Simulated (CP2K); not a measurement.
# A series of single points on ZrRu

System: ZrRu (2 atoms in the cell).
Method: Kohn-Sham DFT of a periodic cell, PBE, GTH-PBE with UZH-TZVP basis, no spin polarisation (CP2K 2026.2).

The 6 runs differ only in the geometry, by an even scaling of the cell at fixed fractional positions. The structure derives from an entry of the Crystallography Open Database.

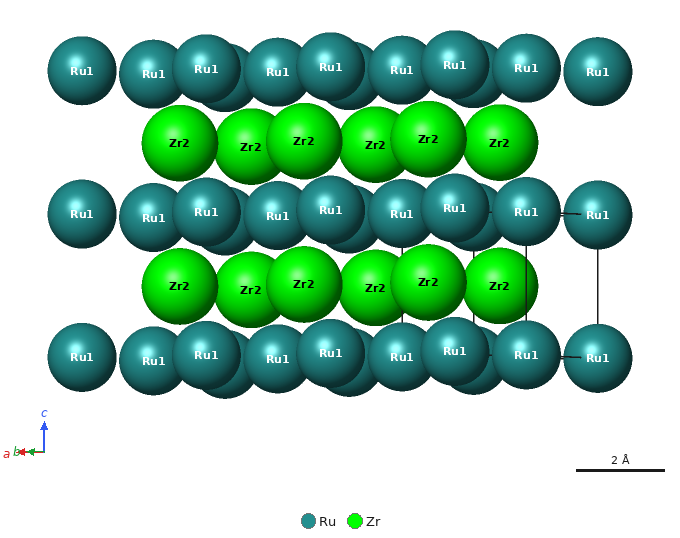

Figure 1. The structure of run 4 (spheres-only view of the cell of the calculation, repeated 3 × 2 × 2, seen at an oblique angle; atoms are numbered from 1 in the order of the input).

**Input of run 4**
```
&GLOBAL
  PROJECT zrru_eos
  RUN_TYPE ENERGY_FORCE
  PRINT_LEVEL LOW
&END GLOBAL
&FORCE_EVAL
  METHOD QS
  STRESS_TENSOR ANALYTICAL
  &DFT
    BASIS_SET_FILE_NAME BASIS_MOLOPT_UZH
    POTENTIAL_FILE_NAME POTENTIAL_UZH
    WFN_RESTART_FILE_NAME previous-RESTART.kp
    &MGRID
      CUTOFF 450
      REL_CUTOFF 60
      NGRIDS 4
    &END MGRID
    &QS
      METHOD GPW
      EPS_DEFAULT 1.0E-10
    &END QS
    &KPOINTS
      SCHEME MONKHORST-PACK 8 8 8
      GAMMA_CENTERED T
      SYMMETRY T
      SYMMETRY_BACKEND SPGLIB
    &END KPOINTS
    &SCF
      SCF_GUESS RESTART
      EPS_SCF 1.0E-6
      MAX_SCF 100
      ADDED_MOS 16
      CHOLESKY OFF
      EPS_EIGVAL 1.0E-7
      &DIAGONALIZATION ON
        ALGORITHM STANDARD
      &END DIAGONALIZATION
      &MIXING ON
        METHOD BROYDEN_MIXING
        ALPHA 0.4
        BETA 1.5
        NBUFFER 8
      &END MIXING
      &SMEAR ON
        METHOD FERMI_DIRAC
        ELECTRONIC_TEMPERATURE [K] 580.226
      &END SMEAR
    &END SCF
    &XC
      &XC_FUNCTIONAL PBE
      &END XC_FUNCTIONAL
    &END XC
    &PRINT
      &KPOINTS ON
      &END KPOINTS
      &MULLIKEN ON
      &END MULLIKEN
      &MO ON
        ENERGIES T
        OCCUPATION_NUMBERS T
        &EACH
          QS_SCF 0
        &END EACH
        ADD_LAST NUMERIC
      &END MO
    &END PRINT
  &END DFT
  &SUBSYS
    &CELL
      A 3.2745436742 0.0000000000 0.0000000000
      B 0.0000000000 3.2745436742 0.0000000000
      C 0.0000000000 0.0000000000 3.2745436742
      PERIODIC XYZ
    &END CELL
    &COORD
      Ru  0.0000000000 0.0000000000 0.0000000000
      Zr  1.6372718371 1.6372718371 1.6372718371
    &END COORD
    &KIND Ru
      BASIS_SET TZVP-MOLOPT-PBE-GTH-q16
      POTENTIAL GTH-PBE-q16
    &END KIND
    &KIND Zr
      BASIS_SET TZVP-MOLOPT-PBE-GTH-q12
      POTENTIAL GTH-PBE-q12
    &END KIND
    &PRINT
      &ATOMIC_COORDINATES ON
      &END ATOMIC_COORDINATES
      &CELL ON
      &END CELL
    &END PRINT
  &END SUBSYS
  &PRINT
    &FORCES ON
    &END FORCES
    &STRESS_TENSOR ON
    &END STRESS_TENSOR
  &END PRINT
&END FORCE_EVAL
```

Command:
```bash
OMP_NUM_THREADS=1 cp2k.psmp -i zrru_eos.inp -o zrru_eos.out
```

Lattice vectors (Å) and fractional positions of run 4:
```
   3.274544    0.000000    0.000000
   0.000000    3.274544    0.000000
   0.000000    0.000000    3.274544
Ru  0.000000  0.000000  0.000000
Zr  0.500000  0.500000  0.500000
```

Run 5 differs from it as follows:
```diff
-      A 3.2745436742 0.0000000000 0.0000000000
-      B 0.0000000000 3.2745436742 0.0000000000
-      C 0.0000000000 0.0000000000 3.2745436742
+      A 3.2958075406 0.0000000000 0.0000000000
+      B 0.0000000000 3.2958075406 0.0000000000
+      C 0.0000000000 0.0000000000 3.2958075406
-      Zr  1.6372718371 1.6372718371 1.6372718371
+      Zr  1.6479037703 1.6479037703 1.6479037703
```

**Results, with one run withheld**

```csv
run,volume per atom (Å³),"free energy per atom, from the lowest run given (meV)",pressure (GPa)
1,16.179,76.36,18.43
2,16.523,42.43,13.24
3,16.867,19.08,8.58
4,17.556,0.00,0.58
5,17.900,?,?
6,18.244,11.88,−5.89
```

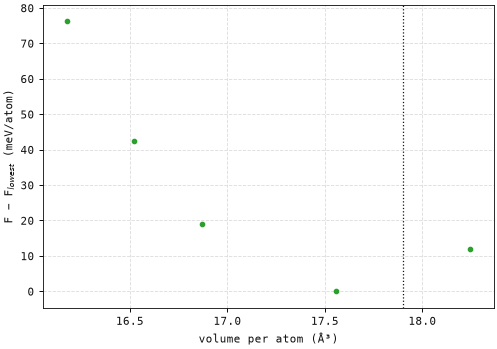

Figure 2. Free energy per atom of the runs given; the dotted line marks run 5.

Estimate the energy of run 5 from the others.

A cubic polynomial in V^(−2/3) (the Birch–Murnaghan form), fitted to the 5 runs given, misses them by under 0.01 meV per atom. With x = V^(−2/3) − 0.15097 Å⁻², it reads F = 10.701 + 6675.2 x + 1.0353e+06 x² + 1.3069e+06 x³ (meV per atom). At run 5 it gives 2.47 meV per atom, and the run itself gives 2.47. The slope of the fit gives a pressure −dF/dV of −2.82 GPa there, and the run prints −2.82 GPa. The fit has its minimum at 17.612 Å³ per atom, where V d²F/dV² gives 180 GPa: the bulk modulus at this level, since symmetry fixes the shape and the positions.

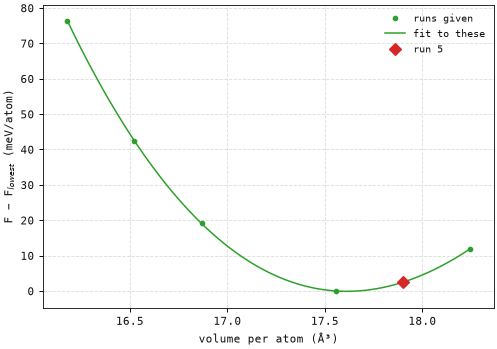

Figure 3. The fit and the withheld run.

**Some lines of the output (run 5)**
```
[...]
 CELL| Volume [angstrom^3]:                                            35.800206
 CELL_REF| Volume [angstrom^3]:                                        35.800206
                        Smear method:                                FERMI_DIRAC
  Step     Update method      Time    Convergence         Total energy    Change
  Fermi energy:                                                 0.53872269597912
  Total energy:                                              -140.89771705168644
  Total energy (extrapolated to T->0):                       -140.89756651733134
 MO| E(Fermi):            0.538723 a.u.         14.659390 eV
 MO| Band gap:            0.097860 a.u.          2.662900 eV
 MO| Band gap:            0.113895 a.u.          3.099238 eV
```

Time and hardware: 6 timed runs behind this (PBE single point; inputs of 2 atoms) took 50 to 90 s of wall time each (median 74 s), on one thread of Intel Xeon Platinum 8488C (Sapphire Rapids). The hosts were shared with other jobs, which can slow a run.
